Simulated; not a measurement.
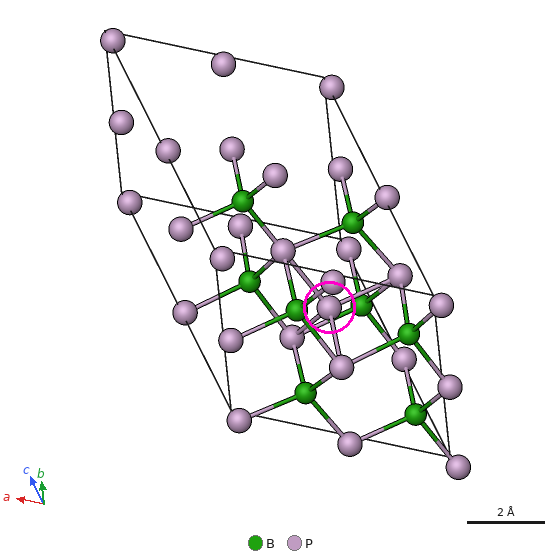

Ball-and-stick model, viewed from a general direction. The box is the supercell; atoms on or close to its faces, edges and corners are drawn wherever they repeat. The host is BP, in a cell of 16 sites, and the cell carries a charge of +2. A ring marks the defect's site.

### Spot the defect.

An interstitial phosphorus atom. It is bonded to four P in a tetrahedral arrangement at about 2.1 Å.

Computational set-up: DFT PBE, scalar-relativistic, plane waves, PAW, E_cut = 420 eV, k-point mesh 3×3×3, Gaussian smearing of 0.01 eV, collinear spins.

### Does the defect leave unpaired spin?

Yes, a net moment of 0.3 μB per cell in this solution, though bands are partly filled on the k-mesh, so it needn't be a moment of the defect.

The atoms were relaxed in the host's cell with DFT PBE, scalar-relativistic, plane waves, PAW.

The PBE relaxation behind this (17 atoms in its input) took 21 s on 4 threads of Arm Neoverse N1, with a peak memory of 0.59 GiB. The machine was shared, and the program was a development build.
